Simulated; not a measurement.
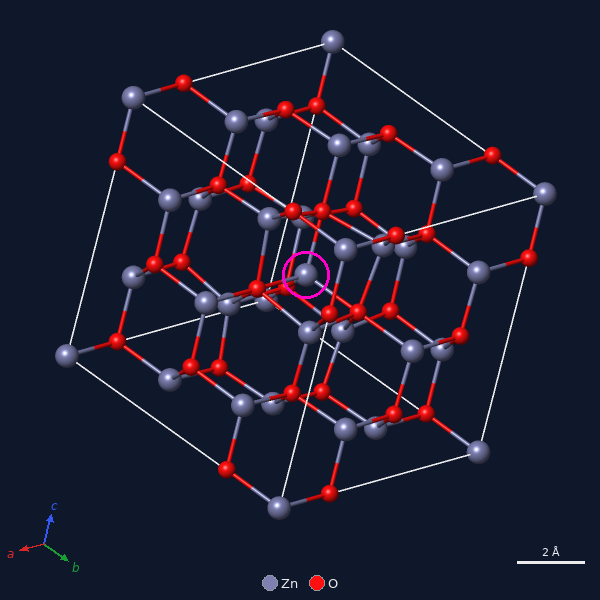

The crystal in a ball-and-stick representation, seen from a general direction. Thin lines show the supercell, with boundary atoms drawn in all their periodic places. The host is ZnO, in a cell of 32 sites, and the cell carries a charge of +2. A ring marks the defect's site.

### Which defect is modelled here, and what are its neighbours?

An interstitial zinc atom. It is bonded to four O in a tetrahedral arrangement at about 2.0 Å. Some metal-metal contacts may not be counted.

The atoms were relaxed in the host's cell with DFT PBE, scalar-relativistic, plane waves, PAW.

Cost: the PBE relaxation behind this (33 atoms in its input) took 16 s of wall time on 4 threads of Intel Xeon Platinum 8488C (Sapphire Rapids), with a peak memory of 1.1 GiB. The machine was shared, and the program was a development build.
